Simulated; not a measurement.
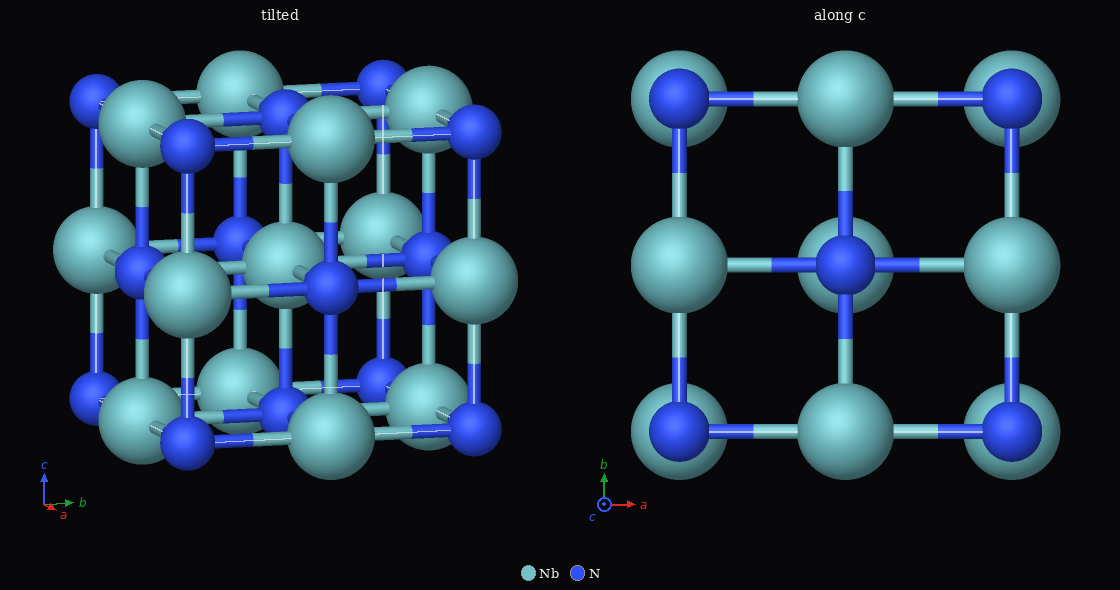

An orthographic ball-and-stick view of the structure, slightly off an axis and along the c axis. The frame is the conventional unit cell; atoms at its boundary are shown with their periodic copies.

NbN, rock salt (NaCl type), space group Fm-3m (No. 225), a = 4.422 Å, b = 4.422 Å, c = 4.422 Å, α = 90.00°, β = 90.00°, γ = 90.00°. The cell started as a structure as deposited in the Crystallography Open Database. Earlier steps of the study may have refined or changed the cell and positions. It was run through an electronic-structure code as a DFT input.

This one geometry was computed with an electronic-structure code (DFT, plane waves, PAW) at four levels of theory: PBE with spin-orbit coupling, r2SCAN, PBE and LDA.

Which level gives the highest pressure at this volume, and what does that say about its equilibrium volume?

Highest: PBE with spin-orbit coupling (0.0 GPa) and PBE (0.0 GPa), which points to the largest equilibrium volume. Lowest, with the smallest volume: LDA (-14.3 GPa). Levels within 0.5 GPa of each other can't be told apart.

How does the band gap change with the level of theory?

All levels give a metal.

Collect the results in a table.

| level | cutoff (eV) | k-mesh of the run's cell | gap (eV) | pressure (GPa) |
| --- | --- | --- | --- | --- |
| PBE with spin-orbit coupling | 420 | 16×16×16 | metal | 0.0 |
| r2SCAN | 500 | 16×16×16 | metal | -2.2 |
| PBE | 420 | 16×16×16 | metal | 0.0 |
| LDA | 420 | 16×16×16 | metal | -14.3 |

Gaps are taken on the k-mesh or band path of each run.

Wall times with 2 atoms in the input: LDA single point, 17 s; PBE single point, 17 s; r2SCAN single point, 24 s; PBE single point with spin-orbit coupling, 27 s. They ran on one thread of Arm Neoverse V1. Launch command: `dft run input.yaml --threads 1 --pin off --max-ram 2560MiB --backend cpu --events-out ev --progress --plain --runs-dir out`. Each time covers all that its run computed. The hosts were shared, so the times are rough. The program was a development build.
